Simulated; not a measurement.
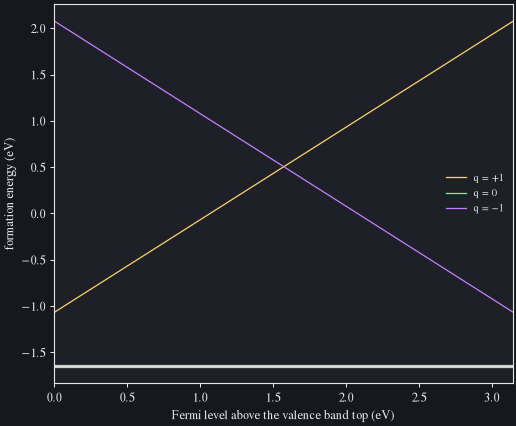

How it was computed, with an electronic-structure code: charge states of a point defect in a periodic supercell, each relaxed, energies over the elements' standard states with the Fermi level at the host's valence band top, point-charge and potential alignment terms added, no band filling term, levels over that top; plane waves with PAW datasets; energies extrapolated to zero smearing. Level: PBE, allowed.

```csv
setting,value
host atoms in supercell,32
wave cutoff,420 eV
k mesh,2×2×2
occupations,Gaussian
smearing width,0.01 eV
k shift,"(0.5, 0.5, 0.5) (mesh steps)"
start displacement,0 Å
defect kind,substitution
removed element,S
added element,O
defect place,"(0.75, 0.75, 0.75) (fraction of the host cell vector)"
host gap,3.145 eV
static dielectric xx yy zz,"(7.28, 7.28, 7.28)"
```

Cell as given: a = 3.448 Å, b = 3.448 Å, c = 3.448 Å, α = 60.00°, β = 60.00°, γ = 60.00°; 2 atoms.

Caption: Formation energy of each charge state against the Fermi level for substitution (removed S, added O) in BeS. The thick line follows the lowest charge state; the axis spans the host's computed gap.

Of the charges run, 0 is the lowest at every Fermi level in the gap, so no transition level between them lies inside it. Of the charges run, the lowest is 0 at the valence band top, 0 at mid-gap and 0 at the conduction band bottom, 3.15 eV higher. With the Fermi level at mid-gap the formation energy is −1.6 eV against the elements' standard states.

Keep in mind: charged cell in a neutralising background; coarse k mesh; fractional moment from partly filled bands; narrow smearing for a metal; potential alignment in doubt; small supercell; symmetry that the supercell leaves at the site kept.

Wall time of the runs with 32 atoms in the input: PBE single point, 4.5 s; PBE relaxation (3 runs), 21 to 32 s each. They ran on 4 threads of Arm Neoverse V1. Launch command: `dft run input.yaml --threads 4 --pin off --max-ram 6144MiB --backend cpu --events-out ev --progress --plain --runs-dir out`. Each time covers all that its run computed. The machines were shared, and the program was a development build.
